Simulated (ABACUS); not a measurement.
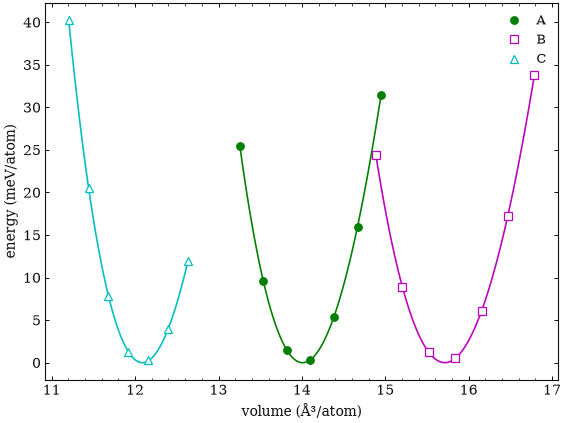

The plot gives the computed energy against volume, with one curve for each compound, for GaCo, HfCo and MnRh (all in space group Pm-3m (No. 221)). The labels are replaced by letters.

How it was computed, with ABACUS 3.10.1: DFT in plane waves or numerical atomic orbitals with pseudopotentials, collinear spins; energies at scaled volumes of the given cell, shape and fractions fixed, counted from the fit's minimum, third-order Birch-Murnaghan fit. Level: PBE, collinear spin.

```tsv
setting	value
occupations	Fermi–Dirac
smearing width	0.05 eV
potentials	PseudoDojo NC SR 0.4.1 PBE standard
```

Question: Which letter stands for which compound?

Answer: A: MnRh; B: HfCo; C: GaCo.

Caveats: home made orbitals (HfCo, GaCo).

Cost: 24 timed runs behind this (PBE equation of state; inputs of 2 atoms) needed 18 s to 3.8 min of wall time each (median 26 s), on 4 MPI ranks of various AMD EPYC and Intel Xeon processors. The hosts were shared with other jobs, which can slow a run.
